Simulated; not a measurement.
Run report: MgO₂, geometry relaxation (part 3 of 3)

The same run, continued: MgO₂ (12 atoms in the cell); DFT, PBE, plane waves, PAW, no spin polarisation; cutoff 240 eV, 6×6×6 k-mesh, fixed occupations. The structure derives from a Materials Project entry. The run did not end well. The settings are looser than a standard set-up, so the numbers are not reference values.

Geometry of the input (Å; fractional positions):
```
4.8829  0.0000  0.0000
0.0000  4.8829  0.0000
0.0000  0.0000  4.8829
Mg 0.0000  0.5000  0.5000
Mg 0.5000  0.5000  0.0000
Mg 0.5000  0.0000  0.5000
Mg 0.0000  0.0000  0.0000
O  0.4080  0.0920  0.9080
O  0.0920  0.9080  0.4080
O  0.9080  0.4080  0.0920
O  0.5920  0.5920  0.5920
O  0.4080  0.4080  0.4080
O  0.0920  0.5920  0.9080
O  0.9080  0.0920  0.5920
O  0.5920  0.9080  0.0920
```

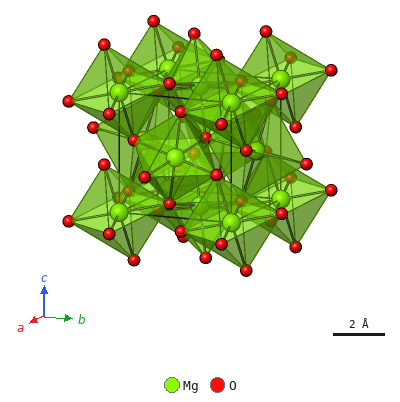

*The geometry at step 31 of the log (polyhedral view of the cell of the calculation, seen slightly off an axis; polyhedra are completed across the faces of the cell).*

### Output, continued
```
  k-point 23: bands = ["-66.3469", "-66.3469", "-66.3469", "-66.3469", "-33.1008", "-33.1008", "-33.1008", "-33.1008", "-33.0781", "-33.0781", "-33.0781", "-33.0781", "-33.0747", "-33.0747", "-33.0747", "-33.0747", "-13.6220", "-13.6220", "-13.6220", "-13.6220", "-8.7998", "-8.7998", "-8.7998", "-8.7998", "1.3044", "1.3044", "1.3044", "1.3044", "1.6074", "1.6074", "1.6074", "1.6074", "3.7192", "3.7192", "3.7192", "3.7192", "5.7636", "5.7636", "5.7636", "5.7636", "6.0178", "6.0178", "6.0178", "6.0178", "10.5784", "10.5784", "10.5784", "10.5784", "15.9948", "15.9948", "15.9948", "15.9948", "17.9185", "17.9185", "17.9185", "17.9185"]
End of that report.
Error: variable-cell relaxation did not converge after 60 `relax_step` rows, as none of its last 28 fresh-basis SCF(s) at a relaxed cell met both thresholds with a finite energy. The last misses `relax.cell.stress_tol`: largest allowed force component 1.31e-5 eV/Å (`relax.f_tol` 1.00e-3 eV/Å), stress off the target on the free part of the cell 3.72e-2 GPa (`relax.cell.stress_tol` 1.00e-2 GPa), F+E_penalty+E_count -12214.94357403 eV. The closest is row 37, whose structure comes with this error. Larger ratio of force or stress to its threshold at each such SCF whose figures are numbers: 3.431, 3.550, 3.591, 3.662, 3.769, 3.891, 28.766, 10.509, 3.378, 3.481, 3.567, 3.712, 3.802, 3.915, 28.756, 10.563, 3.358, 3.469, 3.592, 3.707, 3.812, 3.925, 28.748, 10.565, 3.372, 3.482, 3.605, 3.722. The dense FFT grid had 25×25×25 points at the cell where the steps before the first such SCF started and at every such SCF. After the last such SCF `relax.max_steps` ran out. If the threshold ratios fall while the rows' cell is stable, continue in a new run from this error's structure with a larger `relax.max_steps`. Ratios that fall only as the cell collapses won't converge, and for ratios that don't fall see `relax.cell`. Where this run's directory can be resumed (`checkpoint.write`), a resume goes on for up to `relax.max_steps` more
  cell:  # Å, volume = 116.4288 Å³
    - [4.88300052540724, -4.3121696840894296e-31, -2.0061770254033706e-36]
    - [-4.3121696840894296e-31, 4.88300052540724, 0.0]
    - [-2.0061770254033706e-36, 0.0, 4.88300052540724]
  atoms:
    - { symbol: Mg, position: [1.4500945063674222e-21, 0.5, 0.5] }
    - { symbol: Mg, position: [0.5, 0.5, -2.5670286705397315e-22] }
    - { symbol: Mg, position: [0.5, 6.830351693543634e-22, 0.5] }
    - { symbol: Mg, position: [1.4500945063674276e-21, 6.83035169354357e-22, -2.567028670539739e-22] }
    - { symbol: O, position: [0.4080426055167845, 0.09195739448321551, 0.908042605516785] }
    - { symbol: O, position: [0.09195739448321551, 0.908042605516785, 0.4080426055167845] }
    - { symbol: O, position: [0.908042605516785, 0.4080426055167845, 0.09195739448321551] }
    - { symbol: O, position: [0.5919573944832156, 0.5919573944832156, 0.5919573944832156] }
    - { symbol: O, position: [0.4080426055167845, 0.4080426055167845, 0.4080426055167845] }
    - { symbol: O, position: [0.09195739448321551, 0.5919573944832156, 0.908042605516785] }
    - { symbol: O, position: [0.908042605516785, 0.09195739448321551, 0.5919573944832156] }
    - { symbol: O, position: [0.5919573944832156, 0.908042605516785, 0.09195739448321551] }
```

### Trajectory as extended XYZ (Å, eV, eV/Å), 17 of the 60 frames kept, from step=1 to step=60
```
12
Lattice="4.8829 0.0000 0.0000 0.0000 4.8829 0.0000 0.0000 0.0000 4.8829" Properties=species:S:1:pos:R:3:forces:R:3 step=1 energy=-12214.96781 pressure_GPa=0.03
Mg    0.0000    2.4415    2.4415    0.0000   0.0000   0.0000
Mg    2.4415    2.4415    0.0000    0.0000   0.0000   0.0000
Mg    2.4415    0.0000    2.4415    0.0000   0.0000   0.0000
Mg    0.0000    0.0000    0.0000    0.0000   0.0000   0.0000
O     1.9924    0.4490    4.4339   -0.0002   0.0002  -0.0002
O     0.4490    4.4339    1.9924    0.0002  -0.0002  -0.0002
O     4.4339    1.9924    0.4490   -0.0002  -0.0002   0.0002
O     2.8905    2.8905    2.8905    0.0002   0.0002   0.0002
O     1.9924    1.9924    1.9924   -0.0002  -0.0002  -0.0002
O     0.4490    2.8905    4.4339    0.0002   0.0002  -0.0002
O     4.4339    0.4490    2.8905   -0.0002   0.0002   0.0002
O     2.8905    4.4339    0.4490    0.0002  -0.0002   0.0002
12
Lattice="4.8831 0.0000 0.0000 0.0000 4.8831 0.0000 0.0000 0.0000 4.8831" Properties=species:S:1:pos:R:3:forces:R:3 step=5 energy=-12214.95715 pressure_GPa=0.00
Mg    0.0000    2.4416    2.4416    0.0000   0.0000   0.0000
Mg    2.4416    2.4416    0.0000    0.0000   0.0000   0.0000
Mg    2.4416    0.0000    2.4416    0.0000   0.0000   0.0000
Mg    0.0000    0.0000    0.0000    0.0000   0.0000   0.0000
O     1.9925    0.4490    4.4341   -0.0002   0.0002  -0.0002
O     0.4490    4.4341    1.9925    0.0002  -0.0002  -0.0002
O     4.4341    1.9925    0.4490   -0.0002  -0.0002   0.0002
O     2.8906    2.8906    2.8906    0.0002   0.0002   0.0002
O     1.9925    1.9925    1.9925   -0.0002  -0.0002  -0.0002
O     0.4490    2.8906    4.4341    0.0002   0.0002  -0.0002
O     4.4341    0.4490    2.8906   -0.0002   0.0002   0.0002
O     2.8906    4.4341    0.4490    0.0002  -0.0002   0.0002
12
Lattice="4.8832 0.0000 0.0000 0.0000 4.8832 0.0000 0.0000 0.0000 4.8832" Properties=species:S:1:pos:R:3:forces:R:3 step=8 energy=-12214.95148 pressure_GPa=0.04
Mg    0.0000    2.4416    2.4416    0.0000   0.0000   0.0000
Mg    2.4416    2.4416    0.0000    0.0000   0.0000   0.0000
Mg    2.4416    0.0000    2.4416    0.0000   0.0000   0.0000
Mg    0.0000    0.0000    0.0000    0.0000   0.0000   0.0000
O     1.9926    0.4490    4.4342   -0.0001   0.0001  -0.0001
O     0.4490    4.4342    1.9926    0.0001  -0.0001  -0.0001
O     4.4342    1.9926    0.4490   -0.0001  -0.0001   0.0001
O     2.8906    2.8906    2.8906    0.0001   0.0001   0.0001
O     1.9926    1.9926    1.9926   -0.0001  -0.0001  -0.0001
O     0.4490    2.8906    4.4342    0.0001   0.0001  -0.0001
O     4.4342    0.4490    2.8906   -0.0001   0.0001   0.0001
O     2.8906    4.4342    0.4490    0.0001  -0.0001   0.0001
12
Lattice="4.8834 0.0000 0.0000 0.0000 4.8834 0.0000 0.0000 0.0000 4.8834" Properties=species:S:1:pos:R:3:forces:R:3 step=12 energy=-12214.93986 pressure_GPa=0.04
Mg    0.0000    2.4417    2.4417    0.0000   0.0000   0.0000
Mg    2.4417    2.4417    0.0000    0.0000   0.0000   0.0000
Mg    2.4417    0.0000    2.4417    0.0000   0.0000   0.0000
Mg    0.0000    0.0000    0.0000    0.0000   0.0000   0.0000
O     1.9927    0.4491    4.4344    0.0001  -0.0001   0.0001
O     0.4491    4.4344    1.9927   -0.0001   0.0001   0.0001
O     4.4344    1.9927    0.4491    0.0001   0.0001  -0.0001
O     2.8908    2.8908    2.8908   -0.0001  -0.0001  -0.0001
O     1.9927    1.9927    1.9927    0.0001   0.0001   0.0001
O     0.4491    2.8908    4.4344   -0.0001  -0.0001   0.0001
O     4.4344    0.4491    2.8908    0.0001  -0.0001  -0.0001
O     2.8908    4.4344    0.4491   -0.0001   0.0001  -0.0001
12
Lattice="4.8837 0.0000 0.0000 0.0000 4.8837 0.0000 0.0000 0.0000 4.8837" Properties=species:S:1:pos:R:3:forces:R:3 step=16 energy=-12215.14109 pressure_GPa=-0.29
Mg    0.0000    2.4418    2.4418    0.0000   0.0000   0.0000
Mg    2.4418    2.4418    0.0000    0.0000   0.0000   0.0000
Mg    2.4418    0.0000    2.4418    0.0000   0.0000   0.0000
Mg    0.0000    0.0000    0.0000    0.0000   0.0000   0.0000
O     1.9928    0.4491    4.4346    0.0106  -0.0106   0.0106
O     0.4491    4.4346    1.9928   -0.0106   0.0106   0.0106
O     4.4346    1.9928    0.4491    0.0106   0.0106  -0.0106
O     2.8909    2.8909    2.8909   -0.0106  -0.0106  -0.0106
O     1.9928    1.9928    1.9928    0.0106   0.0106   0.0106
O     0.4491    2.8909    4.4346   -0.0106  -0.0106   0.0106
O     4.4346    0.4491    2.8909    0.0106  -0.0106  -0.0106
O     2.8909    4.4346    0.4491   -0.0106   0.0106  -0.0106
12
Lattice="4.8830 0.0000 0.0000 0.0000 4.8830 0.0000 0.0000 0.0000 4.8830" Properties=species:S:1:pos:R:3:forces:R:3 step=19 energy=-12214.96311 pressure_GPa=-0.00
Mg    0.0000    2.4415    2.4415    0.0000   0.0000   0.0000
Mg    2.4415    2.4415    0.0000    0.0000   0.0000   0.0000
Mg    2.4415    0.0000    2.4415    0.0000   0.0000   0.0000
Mg    0.0000    0.0000    0.0000    0.0000   0.0000   0.0000
O     1.9925    0.4490    4.4340    0.0000   0.0000   0.0000
O     0.4490    4.4340    1.9925    0.0000   0.0000   0.0000
O     4.4340    1.9925    0.4490    0.0000   0.0000   0.0000
O     2.8905    2.8905    2.8905    0.0000   0.0000   0.0000
O     1.9925    1.9925    1.9925    0.0000   0.0000   0.0000
O     0.4490    2.8905    4.4340    0.0000   0.0000   0.0000
O     4.4340    0.4490    2.8905    0.0000   0.0000   0.0000
O     2.8905    4.4340    0.4490    0.0000   0.0000   0.0000
12
Lattice="4.8832 0.0000 0.0000 0.0000 4.8832 0.0000 0.0000 0.0000 4.8832" Properties=species:S:1:pos:R:3:forces:R:3 step=23 energy=-12214.95111 pressure_GPa=-0.01
Mg    0.0000    2.4416    2.4416    0.0000   0.0000   0.0000
Mg    2.4416    2.4416    0.0000    0.0000   0.0000   0.0000
Mg    2.4416    0.0000    2.4416    0.0000   0.0000   0.0000
Mg    0.0000    0.0000    0.0000    0.0000   0.0000   0.0000
O     1.9926    0.4490    4.4342    0.0000   0.0000   0.0000
O     0.4490    4.4342    1.9926    0.0000   0.0000   0.0000
O     4.4342    1.9926    0.4490    0.0000   0.0000   0.0000
O     2.8907    2.8907    2.8907    0.0000   0.0000   0.0000
O     1.9926    1.9926    1.9926    0.0000   0.0000   0.0000
O     0.4490    2.8907    4.4342    0.0000   0.0000   0.0000
O     4.4342    0.4490    2.8907    0.0000   0.0000   0.0000
O     2.8907    4.4342    0.4490    0.0000   0.0000   0.0000
12
Lattice="4.8834 0.0000 0.0000 0.0000 4.8834 0.0000 0.0000 0.0000 4.8834" Properties=species:S:1:pos:R:3:forces:R:3 step=27 energy=-12214.93897 pressure_GPa=-0.00
Mg    0.0000    2.4417    2.4417    0.0000   0.0000   0.0000
Mg    2.4417    2.4417    0.0000    0.0000   0.0000   0.0000
Mg    2.4417    0.0000    2.4417    0.0000   0.0000   0.0000
Mg    0.0000    0.0000    0.0000    0.0000   0.0000   0.0000
O     1.9927    0.4491    4.4344    0.0000   0.0000   0.0000
O     0.4491    4.4344    1.9927    0.0000   0.0000   0.0000
O     4.4344    1.9927    0.4491    0.0000   0.0000   0.0000
O     2.8908    2.8908    2.8908    0.0000   0.0000   0.0000
O     1.9927    1.9927    1.9927    0.0000   0.0000   0.0000
O     0.4491    2.8908    4.4344    0.0000   0.0000   0.0000
O     4.4344    0.4491    2.8908    0.0000   0.0000   0.0000
O     2.8908    4.4344    0.4491    0.0000   0.0000   0.0000
12
Lattice="4.8837 0.0000 0.0000 0.0000 4.8837 0.0000 0.0000 0.0000 4.8837" Properties=species:S:1:pos:R:3:forces:R:3 step=31 energy=-12214.92658 pressure_GPa=-0.00
Mg    0.0000    2.4418    2.4418    0.0000   0.0000   0.0000
Mg    2.4418    2.4418    0.0000    0.0000   0.0000   0.0000
Mg    2.4418    0.0000    2.4418    0.0000   0.0000   0.0000
Mg    0.0000    0.0000    0.0000    0.0000   0.0000   0.0000
O     1.9928    0.4491    4.4346    0.0000   0.0000   0.0000
O     0.4491    4.4346    1.9928    0.0000   0.0000   0.0000
O     4.4346    1.9928    0.4491    0.0000   0.0000   0.0000
O     2.8909    2.8909    2.8909    0.0000   0.0000   0.0000
O     1.9928    1.9928    1.9928    0.0000   0.0000   0.0000
O     0.4491    2.8909    4.4346    0.0000   0.0000   0.0000
O     4.4346    0.4491    2.8909    0.0000   0.0000   0.0000
O     2.8909    4.4346    0.4491    0.0000   0.0000   0.0000
12
Lattice="4.8828 0.0000 0.0000 0.0000 4.8828 0.0000 0.0000 0.0000 4.8828" Properties=species:S:1:pos:R:3:forces:R:3 step=34 energy=-12215.18525 pressure_GPa=0.00
Mg    0.0000    2.4414    2.4414    0.0000   0.0000   0.0000
Mg    2.4414    2.4414    0.0000    0.0000   0.0000   0.0000
Mg    2.4414    0.0000    2.4414    0.0000   0.0000   0.0000
Mg    0.0000    0.0000    0.0000    0.0000   0.0000   0.0000
O     1.9926    0.4488    4.4340    0.0000   0.0000   0.0000
O     0.4488    4.4340    1.9926    0.0000   0.0000   0.0000
O     4.4340    1.9926    0.4488    0.0000   0.0000   0.0000
O     2.8902    2.8902    2.8902    0.0000   0.0000   0.0000
O     1.9926    1.9926    1.9926    0.0000   0.0000   0.0000
O     0.4488    2.8902    4.4340    0.0000   0.0000   0.0000
O     4.4340    0.4488    2.8902    0.0000   0.0000   0.0000
O     2.8902    4.4340    0.4488    0.0000   0.0000   0.0000
12
Lattice="4.8831 0.0000 0.0000 0.0000 4.8831 0.0000 0.0000 0.0000 4.8831" Properties=species:S:1:pos:R:3:forces:R:3 step=38 energy=-12214.95719 pressure_GPa=0.01
Mg    0.0000    2.4416    2.4416    0.0000   0.0000   0.0000
Mg    2.4416    2.4416    0.0000    0.0000   0.0000   0.0000
Mg    2.4416    0.0000    2.4416    0.0000   0.0000   0.0000
Mg    0.0000    0.0000    0.0000    0.0000   0.0000   0.0000
O     1.9925    0.4490    4.4341    0.0000   0.0000   0.0000
O     0.4490    4.4341    1.9925    0.0000   0.0000   0.0000
O     4.4341    1.9925    0.4490    0.0000   0.0000   0.0000
O     2.8906    2.8906    2.8906    0.0000   0.0000   0.0000
O     1.9925    1.9925    1.9925    0.0000   0.0000   0.0000
O     0.4490    2.8906    4.4341    0.0000   0.0000   0.0000
O     4.4341    0.4490    2.8906    0.0000   0.0000   0.0000
O     2.8906    4.4341    0.4490    0.0000   0.0000   0.0000
12
Lattice="4.8833 0.0000 0.0000 0.0000 4.8833 0.0000 0.0000 0.0000 4.8833" Properties=species:S:1:pos:R:3:forces:R:3 step=42 energy=-12214.94437 pressure_GPa=-0.00
Mg    0.0000    2.4417    2.4417    0.0000   0.0000   0.0000
Mg    2.4417    2.4417    0.0000    0.0000   0.0000   0.0000
Mg    2.4417    0.0000    2.4417    0.0000   0.0000   0.0000
Mg    0.0000    0.0000    0.0000    0.0000   0.0000   0.0000
O     1.9926    0.4491    4.4343    0.0000   0.0000   0.0000
O     0.4491    4.4343    1.9926    0.0000   0.0000   0.0000
O     4.4343    1.9926    0.4491    0.0000   0.0000   0.0000
O     2.8907    2.8907    2.8907    0.0000   0.0000   0.0000
O     1.9926    1.9926    1.9926    0.0000   0.0000   0.0000
O     0.4491    2.8907    4.4343    0.0000   0.0000   0.0000
O     4.4343    0.4491    2.8907    0.0000   0.0000   0.0000
O     2.8907    4.4343    0.4491    0.0000   0.0000   0.0000
12
Lattice="4.8835 0.0000 0.0000 0.0000 4.8835 0.0000 0.0000 0.0000 4.8835" Properties=species:S:1:pos:R:3:forces:R:3 step=45 energy=-12214.93841 pressure_GPa=0.04
Mg    0.0000    2.4417    2.4417    0.0000   0.0000   0.0000
Mg    2.4417    2.4417    0.0000    0.0000   0.0000   0.0000
Mg    2.4417    0.0000    2.4417    0.0000   0.0000   0.0000
Mg    0.0000    0.0000    0.0000    0.0000   0.0000   0.0000
O     1.9927    0.4491    4.4344    0.0000   0.0000   0.0000
O     0.4491    4.4344    1.9927    0.0000   0.0000   0.0000
O     4.4344    1.9927    0.4491    0.0000   0.0000   0.0000
O     2.8908    2.8908    2.8908    0.0000   0.0000   0.0000
O     1.9927    1.9927    1.9927    0.0000   0.0000   0.0000
O     0.4491    2.8908    4.4344    0.0000   0.0000   0.0000
O     4.4344    0.4491    2.8908    0.0000   0.0000   0.0000
O     2.8908    4.4344    0.4491    0.0000   0.0000   0.0000
12
Lattice="4.8837 0.0000 0.0000 0.0000 4.8837 0.0000 0.0000 0.0000 4.8837" Properties=species:S:1:pos:R:3:forces:R:3 step=49 energy=-12215.13953 pressure_GPa=-0.29
Mg    0.0000    2.4418    2.4418    0.0000   0.0000   0.0000
Mg    2.4418    2.4418    0.0000    0.0000   0.0000   0.0000
Mg    2.4418    0.0000    2.4418    0.0000   0.0000   0.0000
Mg    0.0000    0.0000    0.0000    0.0000   0.0000   0.0000
O     1.9928    0.4491    4.4346    0.0106  -0.0106   0.0106
O     0.4491    4.4346    1.9928   -0.0106   0.0106   0.0106
O     4.4346    1.9928    0.4491    0.0106   0.0106  -0.0106
O     2.8909    2.8909    2.8909   -0.0106  -0.0106  -0.0106
O     1.9928    1.9928    1.9928    0.0106   0.0106   0.0106
O     0.4491    2.8909    4.4346   -0.0106  -0.0106   0.0106
O     4.4346    0.4491    2.8909    0.0106  -0.0106  -0.0106
O     2.8909    4.4346    0.4491   -0.0106   0.0106  -0.0106
12
Lattice="4.8830 0.0000 0.0000 0.0000 4.8830 0.0000 0.0000 0.0000 4.8830" Properties=species:S:1:pos:R:3:forces:R:3 step=53 energy=-12214.96180 pressure_GPa=0.00
Mg    0.0000    2.4415    2.4415    0.0000   0.0000   0.0000
Mg    2.4415    2.4415    0.0000    0.0000   0.0000   0.0000
Mg    2.4415    0.0000    2.4415    0.0000   0.0000   0.0000
Mg    0.0000    0.0000    0.0000    0.0000   0.0000   0.0000
O     1.9925    0.4490    4.4340    0.0001  -0.0001   0.0001
O     0.4490    4.4340    1.9925   -0.0001   0.0001   0.0001
O     4.4340    1.9925    0.4490    0.0001   0.0001  -0.0001
O     2.8905    2.8905    2.8905   -0.0001  -0.0001  -0.0001
O     1.9925    1.9925    1.9925    0.0001   0.0001   0.0001
O     0.4490    2.8905    4.4340   -0.0001  -0.0001   0.0001
O     4.4340    0.4490    2.8905    0.0001  -0.0001  -0.0001
O     2.8905    4.4340    0.4490   -0.0001   0.0001  -0.0001
12
Lattice="4.8831 0.0000 0.0000 0.0000 4.8831 0.0000 0.0000 0.0000 4.8831" Properties=species:S:1:pos:R:3:forces:R:3 step=56 energy=-12214.95645 pressure_GPa=0.03
Mg    0.0000    2.4416    2.4416    0.0000   0.0000   0.0000
Mg    2.4416    2.4416    0.0000    0.0000   0.0000   0.0000
Mg    2.4416    0.0000    2.4416    0.0000   0.0000   0.0000
Mg    0.0000    0.0000    0.0000    0.0000   0.0000   0.0000
O     1.9925    0.4490    4.4341    0.0000   0.0000   0.0000
O     0.4490    4.4341    1.9925    0.0000   0.0000   0.0000
O     4.4341    1.9925    0.4490    0.0000   0.0000   0.0000
O     2.8906    2.8906    2.8906    0.0000   0.0000   0.0000
O     1.9925    1.9925    1.9925    0.0000   0.0000   0.0000
O     0.4490    2.8906    4.4341    0.0000   0.0000   0.0000
O     4.4341    0.4490    2.8906    0.0000   0.0000   0.0000
O     2.8906    4.4341    0.4490    0.0000   0.0000   0.0000
12
Lattice="4.8834 0.0000 0.0000 0.0000 4.8834 0.0000 0.0000 0.0000 4.8834" Properties=species:S:1:pos:R:3:forces:R:3 step=60 energy=-12214.94357 pressure_GPa=0.04
Mg    0.0000    2.4417    2.4417    0.0000   0.0000   0.0000
Mg    2.4417    2.4417    0.0000    0.0000   0.0000   0.0000
Mg    2.4417    0.0000    2.4417    0.0000   0.0000   0.0000
Mg    0.0000    0.0000    0.0000    0.0000   0.0000   0.0000
O     1.9926    0.4491    4.4343    0.0000   0.0000   0.0000
O     0.4491    4.4343    1.9926    0.0000   0.0000   0.0000
O     4.4343    1.9926    0.4491    0.0000   0.0000   0.0000
O     2.8907    2.8907    2.8907    0.0000   0.0000   0.0000
O     1.9926    1.9926    1.9926    0.0000   0.0000   0.0000
O     0.4491    2.8907    4.4343    0.0000   0.0000   0.0000
O     4.4343    0.4491    2.8907    0.0000   0.0000   0.0000
O     2.8907    4.4343    0.4491    0.0000   0.0000   0.0000
```

### Outcome

```csv
quantity,value
outcome,not converged
space group (tolerance 0.01 Å),Pa-3 (205)
final cell,"a = 4.883 Å, b = 4.883 Å, c = 4.883 Å, α = 90.00°, β = 90.00°, γ = 90.00°"
hardware,"1 thread of AMD EPYC (Zen 3), 189 GiB of memory available, shared host"
wall time,8.8 min
peak memory,0.35 GiB
```

### What went wrong

Settings noted for this run: cell and atoms relaxed tightly for response. The run did not converge: “variable-cell relaxation did not converge after 60 `relax_step` rows, as none of its last 28 fresh-basis SCF(s) at a relaxed cell met both thresholds with a finite energy …” Its last values aren't those of a finished run. Warnings of the run: the cutoff is below the recommended one.
